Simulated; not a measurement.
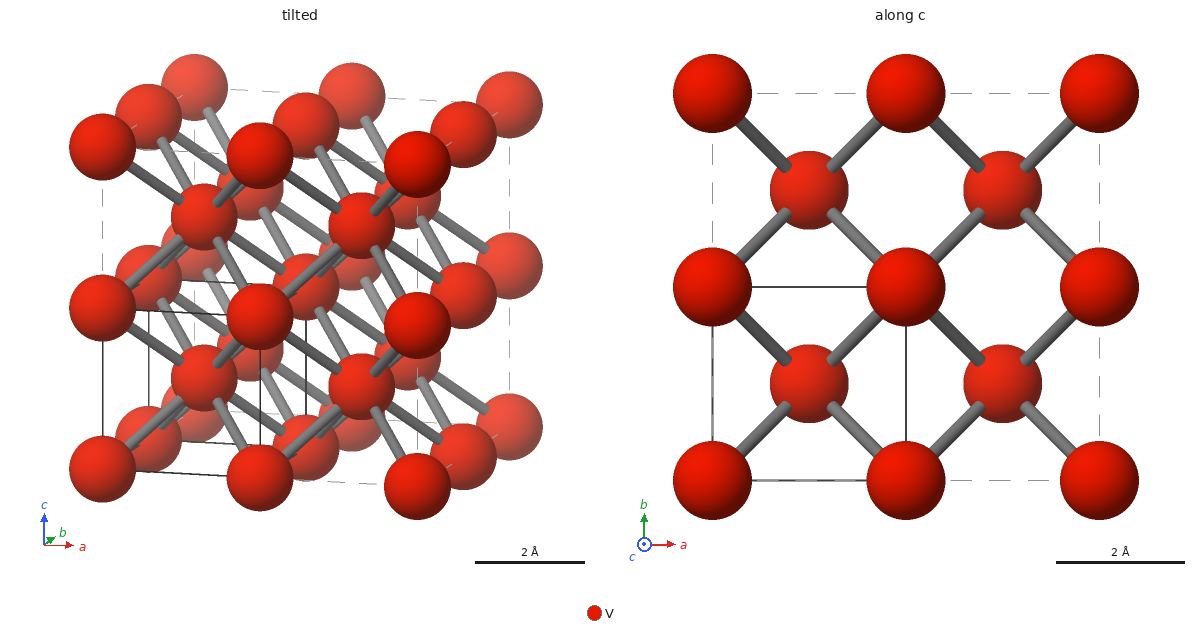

Drawn in the ball-and-stick manner and seen slightly off an axis and along the c axis. A 2×2×2 array of cells is drawn; the conventional unit cell has the solid edges.

Explain the picture.

The element is vanadium. The lattice is body-centred cubic and the space group Im-3m (No. 229). The arrangement is known as body-centred cubic (W type). The cell holds two atoms. About every V there are eight V in a cubic arrangement at about 2.6 Å. Not all metal-metal contacts are counted. The bonds build a three-dimensional framework.

It derives from a structure as deposited in the Crystallography Open Database. The cell was then strained or its atoms displaced on purpose. The program was used for an electronic-structure calculation on it.

At this level of theory the cell isn't at rest (stretched, at -5 GPa), so its distances can differ from those at equilibrium, the more so the softer the solid.

Run time: a run of the PBE single point behind this took 2.7 s on one thread of Arm Neoverse V1. Launch command: `dft run input.yaml --threads 1 --pin off --max-ram 2560MiB --backend cpu --events-out ev --progress --plain --runs-dir out`. The host was shared, and the program was a development build.
